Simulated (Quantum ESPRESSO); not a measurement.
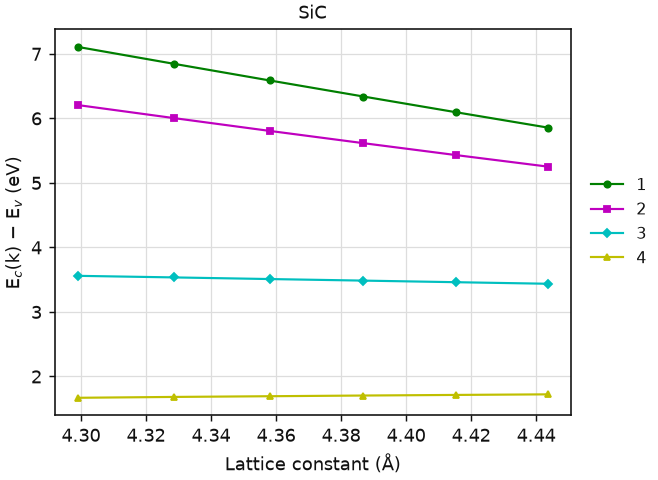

Lowest conduction level at each named k point, counted from the valence-band top at Γ. The curves are numbered.

System: zincblende SiC, space group F-43m, 2 atoms in the primitive cell. The cell is scaled uniformly. Quantum ESPRESSO 7.5; SCAN with D3(BJ) dispersion, SG15 PBE 1.2, no spin polarisation, no spin-orbit coupling, 8×8×8 k mesh, 1197 eV cutoff.

Which curve belongs to which k point: K, L, X and Γ?

1 is Γ; 2 is L; 3 is K; 4 is X. X rises by 0.05 eV, K falls by 0.12 eV, L falls by 0.96 eV and Γ falls by 1.25 eV.

Which of these conduction levels is lowest, and does that change?

The lowest is the one at X, over the whole range, so among these points the gap stays indirect.

The potentials were made for another functional. LDA, GGA and most meta-GGA functionals understate gaps.

Run times: 6 timed runs behind this (SCAN+D3(BJ) single point; inputs of 2 atoms) took 3.2 to 3.9 min of wall time each (median 3.7 min), on 2 MPI ranks of Arm Neoverse N1. The hosts were shared with other jobs, which can slow a run.
